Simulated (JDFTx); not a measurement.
**La: geometry relaxation**

The run: geometry relaxation of La (1 atom in the cell). Method and program: Kohn-Sham DFT of a periodic cell, SCAN, SG15-PBE-1.2, no spin polarisation (JDFTx 1.7.0 (patched build)).

The structure derives from a Materials Project entry.

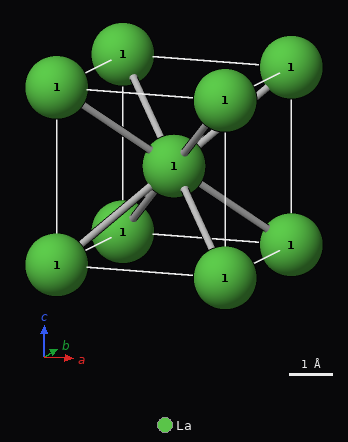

Figure 1. The structure as given in the input (ball-and-stick view of the cell 2 times as large as that of the calculation, set on its symmetry axes, seen slightly off an axis; atoms are numbered from 1 in the order of the input). An atom can appear more than once, as a periodic image.

Input file:
```
include La.lattice
coords-type Lattice
include La.ionpos

ion-species pseudo/La.upf
elec-cutoff 40
elec-ex-corr mgga-x-scan mgga-c-scan
kpoint-folding 4 4 4
elec-smearing Fermi 0.0018374661
elec-n-bands 11
electronic-SCF nIterations 100 energyDiffThreshold 1e-09
electronic-minimize nIterations 30 energyDiffThreshold 1e-7
forces-output-coords Cartesian
lattice-minimize nIterations 40 energyDiffThreshold 1e-6

dump-name run.$VAR
dump End Ecomponents EigStats BandEigs Kpoints Forces Stress ElecDensity KEdensity
```

File La.lattice:
```
lattice \
   -4.0134590592     4.0134590592     4.0134590592 \
    4.0134590592    -4.0134590592     4.0134590592 \
    4.0134590592     4.0134590592    -4.0134590592
```

File La.ionpos:
```
ion La     0.0000000000     0.0000000000     0.0000000000 1
```

Run on 1 thread of Intel Xeon (Granite Rapids), 192 GiB of memory available, shared host.

Launched with:
```bash
jdftx -c 1 -i La.in -o La.out
```

Output:
```
*************** JDFTx 1.7.0 (patched build) ***************

Input parsed successfully to the following command list (including defaults):
[... the input with its defaults ...]

---------- Setting up symmetries ----------

Found 48 point-group symmetries of the bravais lattice
Found 48 space-group symmetries with basis
Applied RMS atom displacement 0 bohrs to make symmetries exact.

---------- Initializing the Grid ----------
R =
[     -4.01346      4.01346      4.01346  ]
[      4.01346     -4.01346      4.01346  ]
[      4.01346      4.01346     -4.01346  ]
unit cell volume = 258.593
G =
[ -6.13808e-18   0.782764   0.782764  ]
[   0.782764 -6.13808e-18   0.782764  ]
[   0.782764   0.782764 -6.13808e-18  ]
Minimum fftbox size, Smin = [  40  40  40  ]
Chosen fftbox size, S = [  40  40  40  ]

---------- Exchange Correlation functional ----------
Initialized LibXC exchange functional 'SCAN exchange of Sun, Ruzsinszky, and Perdew'
Initialized LibXC correlation functional 'SCAN correlation of Sun, Ruzsinszky, and Perdew'

---------- Setting up pseudopotentials ----------
Width of ionic core gaussian charges (only for fluid interactions / plotting) set to 0

Reading pseudopotential file 'pseudo/La.upf':
  'La' pseudopotential, 'PBE' functional
  Generated using ONCVPSP code by D. R. Hamann
  11 valence electrons, 0 orbitals, 8 projectors, 602 radial grid points, with lMax = 3
  Core radius for overlap checks: 2.50 bohrs.

Initialized 1 species with 1 total atoms.

Folded 1 k-points by 4x4x4 to 64 k-points.

---------- Setting up k-points, bands, fillings ----------
Reduced to 8 k-points under symmetry.
Computing the number of bands and number of electrons
Calculating initial fillings.
nElectrons:  11.000000   nBands: 11   nStates: 8

----- Setting up reduced wavefunction bases (one per k-point) -----
average nbasis = 3123.703 , ideal nbasis = 3124.644

---------- Setting up ewald sum ----------
Optimum gaussian width for ewald sums = 2.505917 bohr.
Real space sum over 2197 unit cells with max indices [  6  6  6  ]
Reciprocal space sum over 2197 terms with max indices [  6  6  6  ]

---------- Allocating electronic variables ----------
Initializing wave functions:  (No orbitals for LCAO)  bandwidth-limited random numbers

--------- Lattice Minimization ---------

Setting the auxilliary hamiltonian equal to the subspace hamiltonian.

-------- Electronic minimization -----------
Will mix electronic and kinetic density at each iteration.
	FillingsUpdate:  mu: +0.615852725  nElectrons: 11.000000
	FillingsUpdate:  mu: +0.079910398  nElectrons: 11.000000
SCF: Cycle:  0   F: -30.584923485146025   dF: -7.904e+00   |Residual|: 1.873e+00   |deigs|: 7.369e-01
	FillingsUpdate:  mu: +0.235533638  nElectrons: 11.000000
SCF: Cycle:  1   F: -31.010804216337114   dF: -4.259e-01   |Residual|: 1.200e+00   |deigs|: 2.534e-01
	FillingsUpdate:  mu: +0.445850662  nElectrons: 11.000000
SCF: Cycle:  2   F: -31.737256644015634   dF: -7.265e-01   |Residual|: 8.659e-01   |deigs|: 4.815e-01
	FillingsUpdate:  mu: +0.419429678  nElectrons: 11.000000
SCF: Cycle:  3   F: -31.912379957566099   dF: -1.751e-01   |Residual|: 4.775e-01   |deigs|: 8.592e-02
	FillingsUpdate:  mu: +0.411823612  nElectrons: 11.000000
SCF: Cycle:  4   F: -31.925668278974424   dF: -1.329e-02   |Residual|: 3.316e-01   |deigs|: 1.313e-02
	FillingsUpdate:  mu: +0.390276113  nElectrons: 11.000000
SCF: Cycle:  5   F: -31.950810381772623   dF: -2.514e-02   |Residual|: 3.329e-02   |deigs|: 6.398e-02
	FillingsUpdate:  mu: +0.390453840  nElectrons: 11.000000
SCF: Cycle:  6   F: -31.951364970908934   dF: -5.546e-04   |Residual|: 1.969e-02   |deigs|: 4.475e-03
	FillingsUpdate:  mu: +0.391834603  nElectrons: 11.000000
SCF: Cycle:  7   F: -31.951625274931775   dF: -2.603e-04   |Residual|: 5.263e-03   |deigs|: 5.045e-03
	FillingsUpdate:  mu: +0.391935506  nElectrons: 11.000000
SCF: Cycle:  8   F: -31.951821711010314   dF: -1.964e-04   |Residual|: 3.533e-03   |deigs|: 2.173e-03
	FillingsUpdate:  mu: +0.391937717  nElectrons: 11.000000
SCF: Cycle:  9   F: -31.951889975134051   dF: -6.826e-05   |Residual|: 3.153e-03   |deigs|: 1.150e-03
	FillingsUpdate:  mu: +0.391555248  nElectrons: 11.000000
SCF: Cycle: 10   F: -31.951922576432555   dF: -3.260e-05   |Residual|: 4.085e-03   |deigs|: 1.472e-03
	FillingsUpdate:  mu: +0.391565676  nElectrons: 11.000000
SCF: Cycle: 11   F: -31.951929447722790   dF: -6.871e-06   |Residual|: 1.840e-03   |deigs|: 1.317e-03
	FillingsUpdate:  mu: +0.391771839  nElectrons: 11.000000
SCF: Cycle: 12   F: -31.951951785820338   dF: -2.234e-05   |Residual|: 1.688e-03   |deigs|: 1.077e-03
	FillingsUpdate:  mu: +0.391770213  nElectrons: 11.000000
SCF: Cycle: 13   F: -31.951957811956081   dF: -6.026e-06   |Residual|: 8.543e-04   |deigs|: 1.132e-03
	FillingsUpdate:  mu: +0.391788316  nElectrons: 11.000000
SCF: Cycle: 14   F: -31.951959918367443   dF: -2.106e-06   |Residual|: 5.861e-04   |deigs|: 8.332e-04
	FillingsUpdate:  mu: +0.391753360  nElectrons: 11.000000
SCF: Cycle: 15   F: -31.951962480577897   dF: -2.562e-06   |Residual|: 3.947e-04   |deigs|: 6.659e-04
	FillingsUpdate:  mu: +0.391761538  nElectrons: 11.000000
SCF: Cycle: 16   F: -31.951963454475106   dF: -9.739e-07   |Residual|: 1.536e-04   |deigs|: 4.150e-04
	FillingsUpdate:  mu: +0.391763004  nElectrons: 11.000000
SCF: Cycle: 17   F: -31.951964368104374   dF: -9.136e-07   |Residual|: 2.257e-04   |deigs|: 3.016e-04
	FillingsUpdate:  mu: +0.391760612  nElectrons: 11.000000
SCF: Cycle: 18   F: -31.951964783177601   dF: -4.151e-07   |Residual|: 3.753e-04   |deigs|: 2.351e-04
	FillingsUpdate:  mu: +0.391766077  nElectrons: 11.000000
SCF: Cycle: 19   F: -31.951965017824541   dF: -2.346e-07   |Residual|: 3.039e-04   |deigs|: 2.993e-04
	FillingsUpdate:  mu: +0.391771890  nElectrons: 11.000000
SCF: Cycle: 20   F: -31.951965150655212   dF: -1.328e-07   |Residual|: 9.922e-05   |deigs|: 5.405e-04
	FillingsUpdate:  mu: +0.391770098  nElectrons: 11.000000
SCF: Cycle: 21   F: -31.951965236102655   dF: -8.545e-08   |Residual|: 1.405e-04   |deigs|: 3.344e-04
	FillingsUpdate:  mu: +0.391769302  nElectrons: 11.000000
SCF: Cycle: 22   F: -31.951965293952405   dF: -5.785e-08   |Residual|: 1.905e-04   |deigs|: 3.779e-04
	FillingsUpdate:  mu: +0.391769229  nElectrons: 11.000000
SCF: Cycle: 23   F: -31.951965329682377   dF: -3.573e-08   |Residual|: 1.843e-04   |deigs|: 4.254e-04
	FillingsUpdate:  mu: +0.391769615  nElectrons: 11.000000
SCF: Cycle: 24   F: -31.951965357902044   dF: -2.822e-08   |Residual|: 1.773e-04   |deigs|: 4.546e-04
	FillingsUpdate:  mu: +0.391770751  nElectrons: 11.000000
SCF: Cycle: 25   F: -31.951965372545274   dF: -1.464e-08   |Residual|: 1.139e-04   |deigs|: 4.373e-04
	FillingsUpdate:  mu: +0.391771049  nElectrons: 11.000000
SCF: Cycle: 26   F: -31.951965381143534   dF: -8.598e-09   |Residual|: 1.594e-04   |deigs|: 4.916e-04
	FillingsUpdate:  mu: +0.391771595  nElectrons: 11.000000
SCF: Cycle: 27   F: -31.951965386941275   dF: -5.798e-09   |Residual|: 9.834e-05   |deigs|: 4.146e-04
	FillingsUpdate:  mu: +0.391771417  nElectrons: 11.000000
SCF: Cycle: 28   F: -31.951965390792136   dF: -3.851e-09   |Residual|: 1.060e-04   |deigs|: 3.360e-04
	FillingsUpdate:  mu: +0.391771933  nElectrons: 11.000000
SCF: Cycle: 29   F: -31.951965393459062   dF: -2.667e-09   |Residual|: 8.575e-05   |deigs|: 2.372e-04
	FillingsUpdate:  mu: +0.391772358  nElectrons: 11.000000
SCF: Cycle: 30   F: -31.951965395298668   dF: -1.840e-09   |Residual|: 7.308e-05   |deigs|: 1.293e-04
	FillingsUpdate:  mu: +0.391772867  nElectrons: 11.000000
SCF: Cycle: 31   F: -31.951965396626441   dF: -1.328e-09   |Residual|: 3.361e-05   |deigs|: 9.285e-05
	FillingsUpdate:  mu: +0.391772596  nElectrons: 11.000000
SCF: Cycle: 32   F: -31.951965397618945   dF: -9.925e-10   |Residual|: 2.046e-05   |deigs|: 1.061e-04
	FillingsUpdate:  mu: +0.391772252  nElectrons: 11.000000
SCF: Cycle: 33   F: -31.951965398263212   dF: -6.443e-10   |Residual|: 2.517e-06   |deigs|: 9.843e-05
SCF: Converged (|Delta E|<1.000000e-09 for 2 iters).

Setting wave functions to eigenvectors of Hamiltonian
# Lattice vectors:
R =
[     -4.01346      4.01346      4.01346  ]
[      4.01346     -4.01346      4.01346  ]
[      4.01346      4.01346     -4.01346  ]
unit cell volume = 258.593

# Strain tensor in Cartesian coordinates:
[            0            0            0  ]
[            0            0            0  ]
[            0            0            0  ]

# Stress tensor in Cartesian coordinates [Eh/a0^3]:
[  2.38418e-06            0            0  ]
[            0  2.38418e-06            0  ]
[            0            0  2.38418e-06  ]

# Ionic positions in lattice coordinates:
ion La   0.000000000000000   0.000000000000000   0.000000000000000 1

# Forces in Cartesian coordinates:
force La   0.000000000000000   0.000000000000000  -0.000000000000000 1

# Energy components:
   Eewald =      -27.4294094505053252
       EH =        3.9179110656027807
     Eloc =      -14.6470482516703395
      Enl =        2.8657185851027047
      Exc =       -4.3078203566556308
       KE =        7.6499166284656406
-------------------------------------
     Etot =      -31.9507317796601740
       TS =        0.0012336186030365
-------------------------------------
        F =      -31.9519653982632121

LatticeMinimize: Iter:   0  F: -31.951965398263212  |grad|_K:  1.676e-04

-------- Electronic minimization -----------
Will mix electronic and kinetic density at each iteration.
	FillingsUpdate:  mu: +0.391772252  nElectrons: 11.000000
	FillingsUpdate:  mu: +0.391796509  nElectrons: 11.000000
SCF: Cycle:  0   F: -31.951965422665623   dF: -5.851e-09   |Residual|: 5.285e-05   |deigs|: 4.285e-05
	FillingsUpdate:  mu: +0.391795377  nElectrons: 11.000000
SCF: Cycle:  1   F: -31.951965425565316   dF: -2.900e-09   |Residual|: 6.342e-05   |deigs|: 7.273e-05
	FillingsUpdate:  mu: +0.391799382  nElectrons: 11.000000
SCF: Cycle:  2   F: -31.951965418604978   dF: +6.960e-09   |Residual|: 1.660e-04   |deigs|: 4.237e-05
	FillingsUpdate:  mu: +0.391792896  nElectrons: 11.000000
SCF: Cycle:  3   F: -31.951965426656486   dF: -8.052e-09   |Residual|: 1.449e-05   |deigs|: 5.217e-05
	FillingsUpdate:  mu: +0.391792504  nElectrons: 11.000000
SCF: Cycle:  4   F: -31.951965426989005   dF: -3.325e-10   |Residual|: 4.172e-06   |deigs|: 3.140e-05
	FillingsUpdate:  mu: +0.391792532  nElectrons: 11.000000
SCF: Cycle:  5   F: -31.951965427109695   dF: -1.207e-10   |Residual|: 3.212e-06   |deigs|: 3.943e-05
SCF: Converged (|Delta E|<1.000000e-09 for 2 iters).

Setting wave functions to eigenvectors of Hamiltonian
LatticeMinimize: 	Wolfe criterion not satisfied: alpha: 1  (E-E0)/|gdotd0|: -1.02676  gdotd/gdotd0: 0.978139 (taking cubic step)

-------- Electronic minimization -----------
Will mix electronic and kinetic density at each iteration.
	FillingsUpdate:  mu: +0.391792532  nElectrons: 11.000000
	FillingsUpdate:  mu: +0.391831318  nElectrons: 11.000000
SCF: Cycle:  0   F: -31.951965465591559   dF: -1.853e-08   |Residual|: 1.253e-04   |deigs|: 3.017e-05
	FillingsUpdate:  mu: +0.391828940  nElectrons: 11.000000
SCF: Cycle:  1   F: -31.951965469283774   dF: -3.692e-09   |Residual|: 7.708e-05   |deigs|: 3.584e-05
	FillingsUpdate:  mu: +0.391824399  nElectrons: 11.000000
SCF: Cycle:  2   F: -31.951965470396047   dF: -1.112e-09   |Residual|: 2.290e-05   |deigs|: 4.082e-05
	FillingsUpdate:  mu: +0.391825101  nElectrons: 11.000000
SCF: Cycle:  3   F: -31.951965471038235   dF: -6.422e-10   |Residual|: 4.160e-06   |deigs|: 2.800e-05
	FillingsUpdate:  mu: +0.391824974  nElectrons: 11.000000
SCF: Cycle:  4   F: -31.951965471119117   dF: -8.088e-11   |Residual|: 3.820e-06   |deigs|: 2.938e-05
SCF: Converged (|Delta E|<1.000000e-09 for 2 iters).

Setting wave functions to eigenvectors of Hamiltonian
LatticeMinimize: 	Wolfe criterion not satisfied: alpha: 2.60237  (E-E0)/|gdotd0|: -2.59324  gdotd/gdotd0: 0.947343 (taking cubic step)

-------- Electronic minimization -----------
Will mix electronic and kinetic density at each iteration.
	FillingsUpdate:  mu: +0.391824974  nElectrons: 11.000000
	FillingsUpdate:  mu: +0.391902938  nElectrons: 11.000000
SCF: Cycle:  0   F: -31.951965527074091   dF: -6.909e-08   |Residual|: 2.797e-04   |deigs|: 2.808e-05
	FillingsUpdate:  mu: +0.391896905  nElectrons: 11.000000
SCF: Cycle:  1   F: -31.951965547958157   dF: -2.088e-08   |Residual|: 1.456e-04   |deigs|: 4.801e-05
	FillingsUpdate:  mu: +0.391889746  nElectrons: 11.000000
SCF: Cycle:  2   F: -31.951965554153148   dF: -6.195e-09   |Residual|: 1.452e-05   |deigs|: 4.581e-05
	FillingsUpdate:  mu: +0.391889783  nElectrons: 11.000000
SCF: Cycle:  3   F: -31.951965555031101   dF: -8.780e-10   |Residual|: 7.113e-06   |deigs|: 2.665e-05
	FillingsUpdate:  mu: +0.391889391  nElectrons: 11.000000
SCF: Cycle:  4   F: -31.951965555267041   dF: -2.359e-10   |Residual|: 5.138e-06   |deigs|: 2.743e-05
SCF: Converged (|Delta E|<1.000000e-09 for 2 iters).

Setting wave functions to eigenvectors of Hamiltonian
LatticeMinimize: 	Wolfe criterion not satisfied: alpha: 5.8071  (E-E0)/|gdotd0|: -5.58841  gdotd/gdotd0: 0.90855 (taking cubic step)

-------- Electronic minimization -----------
Will mix electronic and kinetic density at each iteration.
	FillingsUpdate:  mu: +0.391889391  nElectrons: 11.000000
	FillingsUpdate:  mu: +0.392046250  nElectrons: 11.000000
SCF: Cycle:  0   F: -31.951965591366040   dF: -2.769e-07   |Residual|: 5.690e-04   |deigs|: 2.694e-05
	FillingsUpdate:  mu: +0.392033804  nElectrons: 11.000000
SCF: Cycle:  1   F: -31.951965679271730   dF: -8.791e-08   |Residual|: 2.919e-04   |deigs|: 7.700e-05
	FillingsUpdate:  mu: +0.392019659  nElectrons: 11.000000
SCF: Cycle:  2   F: -31.951965704810533   dF: -2.554e-08   |Residual|: 2.544e-05   |deigs|: 6.999e-05
	FillingsUpdate:  mu: +0.392019575  nElectrons: 11.000000
SCF: Cycle:  3   F: -31.951965708176612   dF: -3.366e-09   |Residual|: 1.426e-05   |deigs|: 2.495e-05
	FillingsUpdate:  mu: +0.392018833  nElectrons: 11.000000
SCF: Cycle:  4   F: -31.951965709107377   dF: -9.308e-10   |Residual|: 9.554e-06   |deigs|: 2.597e-05
	FillingsUpdate:  mu: +0.392019204  nElectrons: 11.000000
SCF: Cycle:  5   F: -31.951965709222897   dF: -1.155e-10   |Residual|: 2.307e-06   |deigs|: 2.571e-05
SCF: Converged (|Delta E|<1.000000e-09 for 2 iters).

Setting wave functions to eigenvectors of Hamiltonian
# Lattice vectors:
R =
[     -4.01271      4.01271      4.01271  ]
[      4.01271     -4.01271      4.01271  ]
[      4.01271      4.01271     -4.01271  ]
unit cell volume = 258.449

# Strain tensor in Cartesian coordinates:
[ -0.000185553            0            0  ]
[            0 -0.000185553            0  ]
[            0            0 -0.000185553  ]

# Stress tensor in Cartesian coordinates [Eh/a0^3]:
[  1.90433e-06            0            0  ]
[            0  1.90433e-06            0  ]
[            0            0  1.90433e-06  ]

# Ionic positions in lattice coordinates:
ion La   0.000000000000000   0.000000000000000   0.000000000000000 1

# Forces in Cartesian coordinates:
force La  -0.000000000000000  -0.000000000000000  -0.000000000000000 1

# Energy components:
   Eewald =      -27.4345000141263995
       EH =        3.9159616059492461
     Eloc =      -14.6402234210748183
      Enl =        2.8656839398404430
      Exc =       -4.3079972514826066
       KE =        7.6503423597727274
-------------------------------------
     Etot =      -31.9507327811214026
       TS =        0.0012329281014938
-------------------------------------
        F =      -31.9519657092228968

LatticeMinimize: Iter:   1  F: -31.951965709222897  |grad|_K:  1.338e-04  alpha:  1.222e+01  linmin: -1.000e+00

-------- Electronic minimization -----------
Will mix electronic and kinetic density at each iteration.
	FillingsUpdate:  mu: +0.392019204  nElectrons: 11.000000
	FillingsUpdate:  mu: +0.393173500  nElectrons: 11.000000
SCF: Cycle:  0   F: -31.951961294781707   dF: -1.629e-05   |Residual|: 4.315e-03   |deigs|: 5.020e-05
	FillingsUpdate:  mu: +0.393089474  nElectrons: 11.000000
SCF: Cycle:  1   F: -31.951964515870237   dF: -3.221e-06   |Residual|: 2.150e-03   |deigs|: 4.761e-04
	FillingsUpdate:  mu: +0.392978884  nElectrons: 11.000000
[... 6 further cycles ...]
SCF: Cycle:  8   F: -31.951966256549998   dF: -5.973e-10   |Residual|: 5.374e-06   |deigs|: 2.834e-05
	FillingsUpdate:  mu: +0.392975502  nElectrons: 11.000000
SCF: Cycle:  9   F: -31.951966256993309   dF: -4.433e-10   |Residual|: 9.253e-07   |deigs|: 4.642e-05
SCF: Converged (|Delta E|<1.000000e-09 for 2 iters).

Setting wave functions to eigenvectors of Hamiltonian
# Lattice vectors:
R =
[     -4.00984      4.00984      4.00984  ]
[      4.00984     -4.00984      4.00984  ]
[      4.00984      4.00984     -4.00984  ]
unit cell volume = 257.894

# Strain tensor in Cartesian coordinates:
[ -0.000902175            0            0  ]
[            0 -0.000902175            0  ]
[            0            0 -0.000902175  ]

# Stress tensor in Cartesian coordinates [Eh/a0^3]:
[  4.41413e-08            0            0  ]
[            0  4.41413e-08            0  ]
[            0            0  4.41413e-08  ]

# Ionic positions in lattice coordinates:
ion La   0.000000000000000   0.000000000000000   0.000000000000000 1

# Forces in Cartesian coordinates:
force La  -0.000000000000000   0.000000000000000  -0.000000000000000 1

# Energy components:
   Eewald =      -27.4541779167030100
       EH =        3.9084261115527874
     Eloc =      -14.6138375443452020
      Enl =        2.8655721259835674
      Exc =       -4.3086818979809234
       KE =        7.6519631168791733
-------------------------------------
     Etot =      -31.9507360046136029
       TS =        0.0012302523797047
-------------------------------------
        F =      -31.9519662569933089

LatticeMinimize: Iter:   2  F: -31.951966256993309  |grad|_K:  3.095e-06  alpha:  1.000e+00  linmin: -1.000e+00
LatticeMinimize: Converged (|Delta F|<1.000000e-06 for 2 iters).

Dumping 'run.eigStats' ...
	eMin: -0.874691 at state 0 ( [ +0.000000 +0.000000 +0.000000 ] spin 0 )
	HOMO: +0.392491 at state 2 ( [ +0.000000 +0.000000 +0.500000 ] spin 0 )
	mu  : +0.392976
	LUMO: +0.393053 at state 3 ( [ +0.000000 +0.250000 +0.250000 ] spin 0 )
	eMax: +0.622518 at state 7 ( [ +0.500000 +0.500000 +0.500000 ] spin 0 )
	HOMO-LUMO gap: +0.000562
	Optical gap  : +0.029346 at state 3 ( [ +0.000000 +0.250000 +0.250000 ] spin 0 )
Done!
```

Trajectory as extended XYZ (Å, eV, eV/Å), 3 frames, from step=0 to step=2:
```
1
Lattice="-2.1238 2.1238 2.1238 2.1238 -2.1238 2.1238 2.1238 2.1238 -2.1238" Properties=species:S:1:pos:R:3:forces:R:3 step=0 energy=-869.45727
La    0.0000    0.0000    0.0000    0.0000   0.0000   0.0000
1
Lattice="-2.1234 2.1234 2.1234 2.1234 -2.1234 2.1234 2.1234 2.1234 -2.1234" Properties=species:S:1:pos:R:3:forces:R:3 step=1 energy=-869.45728
La    0.0000    0.0000    0.0000    0.0000   0.0000   0.0000
1
Lattice="-2.1219 2.1219 2.1219 2.1219 -2.1219 2.1219 2.1219 2.1219 -2.1219" Properties=species:S:1:pos:R:3:forces:R:3 step=2 energy=-869.45730
La    0.0000    0.0000    0.0000    0.0000   0.0000   0.0000
```

Summary:

```json
{"quantity": "outcome", "value": "converged"}
{"quantity": "space group (tolerance 0.01 Å)", "value": "Im-3m (229)"}
{"quantity": "electrons treated", "value": "11"}
{"quantity": "free energy", "value": "−869.4573 eV"}
{"quantity": "Fermi energy", "value": "10.693 eV"}
{"quantity": "gap on the k-point mesh", "value": "none (metallic)"}
{"quantity": "pressure", "value": "0.00 GPa"}
{"quantity": "final volume", "value": "38.22 Å³"}
{"quantity": "largest force (length of the vector) at the end", "value": "under 0.001 eV/Å"}
{"quantity": "final cell", "value": "a = 3.675 Å, b = 3.675 Å, c = 3.675 Å, α = 109.47°, β = 109.47°, γ = 109.47°"}
{"quantity": "wall time", "value": "66 s"}
{"quantity": "peak memory", "value": "0.07 GiB"}
```

Points of doubt noted for this run: coarse mesh; metagga forces on grid. The k-point mesh is coarse for a cell of this size, so the results may not be converged.
